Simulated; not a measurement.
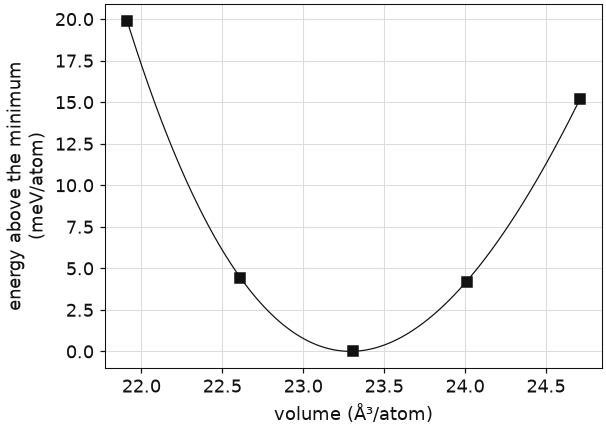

Plotted: energy above the minimum against volume for In₂Au, space group Fm-3m (No. 225).

The given structure:
```
CELL_PARAMETERS angstrom
0.00000 3.26999 3.26999
3.26999 0.00000 3.26999
3.26999 3.26999 0.00000
ATOMIC_POSITIONS crystal
In 0.25000 0.25000 0.25000
In 0.75000 0.75000 0.75000
Au 0.00000 0.00000 0.00000
```

How it was computed, with an electronic-structure code: third-order Birch-Murnaghan fit to density functional energies at scaled volumes of the given relaxed cell, shape and atoms relaxed at each volume (as far as symmetry leaves them free); energies count from the fitted minimum; plane waves with PAW datasets, Γ-centred k mesh. Level: PBEsol, no spin polarisation.

wave cutoff 420 eV; k mesh 12×12×12; occupations Gaussian; smearing width 0.1 eV.

From this curve and the settings, what does the calculation give for the pressure at the same points?

The pressure falls from 5.02 GPa at volume 21.912 Å³/atom to −3.28 GPa at 24.709 Å³/atom, and changes sign near 23.29 Å³/atom.

```csv
volume (Å³/atom),pressure (GPa)
21.912,5.02
22.611,2.20
23.310,-0.05
24.010,-1.80
24.709,-3.28
```

Wall time of the runs with 3 atoms in the input, where recorded: PBEsol single point (4 runs), 3.2 to 3.8 s each on one thread of Intel Xeon 6975P-C (Granite Rapids); PBEsol cell relaxation, 27 s on one thread of Arm Neoverse V2. The times give a sense of scale, and aren't a controlled comparison. The hosts were shared, so the times are rough. The program was a development build.
